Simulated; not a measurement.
**Ba$_{6}$LaTi$_{5}$O$_{18}$ (cell with a defect): density, localisation and related maps**

```cif
data_structure
_symmetry_space_group_name_H-M 'P 1'
_symmetry_Int_Tables_number 1
_cell_length_a 7.0554
_cell_length_b 7.0554
_cell_length_c 9.1483
_cell_angle_alpha 74.730
_cell_angle_beta 74.730
_cell_angle_gamma 68.533
_cell_volume 401.70
loop_
_atom_site_label
_atom_site_type_symbol
_atom_site_fract_x
_atom_site_fract_y
_atom_site_fract_z
_atom_site_occupancy
Ba1 Ba 0.33476 0.32489 0.66664 1
Ba2 Ba 0.16976 0.16182 0.32811 1
Ba3 Ba 0.99878 0.99648 0.00460 1
Ba4 Ba 0.82489 0.83476 0.66664 1
Ba5 Ba 0.66182 0.66976 0.32811 1
Ba6 Ba 0.49648 0.49878 0.00460 1
La1 La 0.83088 0.33088 0.66364 1
Ti1 Ti 0.65451 0.15451 0.33391 1
Ti2 Ti 0.49343 0.99343 0.00069 1
Ti3 Ti 0.31479 0.81479 0.66839 1
Ti4 Ti 0.16762 0.66762 0.32209 1
Ti5 Ti 0.99305 0.49305 0.00940 1
O1 O 0.64911 0.14911 0.85399 1
O2 O 0.50849 0.00849 0.48765 1
O3 O 0.33664 0.83664 0.17446 1
O4 O 0.17175 0.67175 0.83255 1
O5 O 0.02488 0.52488 0.48405 1
O6 O 0.84218 0.34218 0.15863 1
O7 O 0.74467 0.24467 0.47435 1
O8 O 0.58539 0.08539 0.16789 1
O9 O 0.41724 0.91724 0.85180 1
O10 O 0.25323 0.75323 0.50303 1
O11 O 0.09246 0.59246 0.16484 1
O12 O 0.93557 0.43557 0.84496 1
O13 O 0.57772 0.63162 0.66915 1
O14 O 0.42213 0.42354 0.32118 1
O15 O 0.25042 0.25249 0.01216 1
O16 O 0.13162 0.07772 0.66915 1
O17 O 0.92354 0.92213 0.32118 1
O18 O 0.75249 0.75042 0.01216 1
```

The SCF solution may not be the lowest one; the program warned that a starting moment wasn't kept; spin-polarised, but the moments vanished.

Level of theory: DFT PBE, scalar-relativistic, plane waves, PAW.

In a PAW calculation such maps are meaningful between the atoms, not at the nuclei.

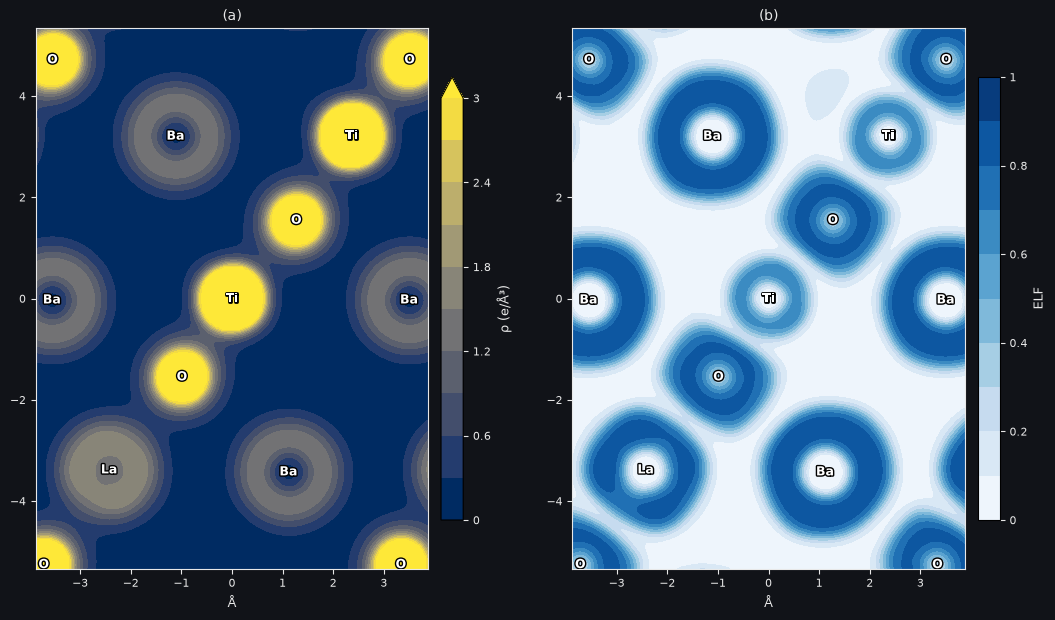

Figure 1. (a) valence electron density; (b) ELF on the (011) plane of the calculation cell.

> Interpret the plot.

Atoms in the plane: Ba, La, Ti and O. Ti–O (1.84 Å): the density is about 0.98 e/Å³ at the midpoint; the ELF peaks at about 0.80 in the valence shell of O, 0.6 Å from its nucleus, and is about 0.25 at the midpoint: no localised pair shows between them. Ti–O (1.88 Å): ρ at the midpoint is about 0.88 e/Å³; the ELF peaks at about 0.80 in the valence shell of O, 0.6 Å from its nucleus, and is about 0.25 at the midpoint (no localised pair shows between them). Ti–O (2.00 Å): the density is about 0.63 e/Å³ at the midpoint; the ELF peaks at about 0.80 in the valence shell of O, 0.6 Å from its nucleus, and is about 0.20 at the midpoint: no localised pair shows between them. Between the atoms the lowest density in this plane is 0.03 e/Å³. The features right at Ba, La and Ti lie inside the PAW spheres, where the map follows smoothed inner orbitals and isn't to be read closely.

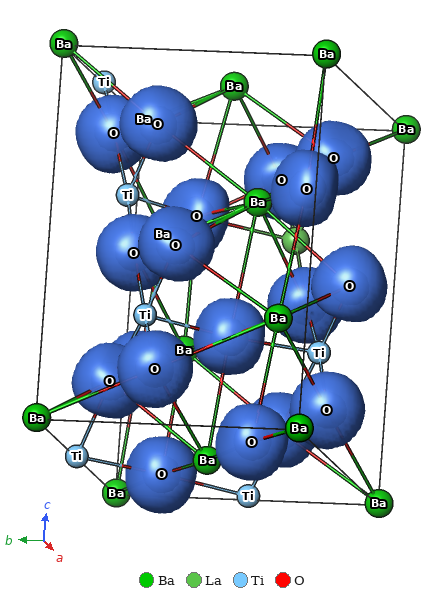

Figure 2. Isosurface of the ELF at 0.75 (blue), seen at an oblique angle. Only the valence region is drawn (cores and ρ < 0.01 e/Å³ removed). Sticks mark near contacts.

> What do the ELF domains correspond to?

The surface consists of 18 regions wrapped around O (the valence shell of each), counted in one cell of 30 atoms. Any copies at cell faces, edges or corners count once. Along the contacts the grid gives the following. Ti–O (1.83 Å): the ELF peaks at about 0.80 in the valence shell of O, 0.6 Å from its nucleus, and is about 0.25 at the midpoint; no shared electron pair shows on this line. La–O (2.22 Å): the ELF is about 0.35 at the midpoint: no localised pair shows between them.

Cost: the PBE relaxation behind this (30 atoms in its input) took 5.8 min on 8 threads of Arm Neoverse V1, with a peak memory of 2.5 GiB. Launch command: `dft run input.yaml --threads 8 --pin off --max-ram 16384MiB --backend cpu --events-out ev --progress --plain --runs-dir out`. The host was shared with other jobs. The program was a development build.
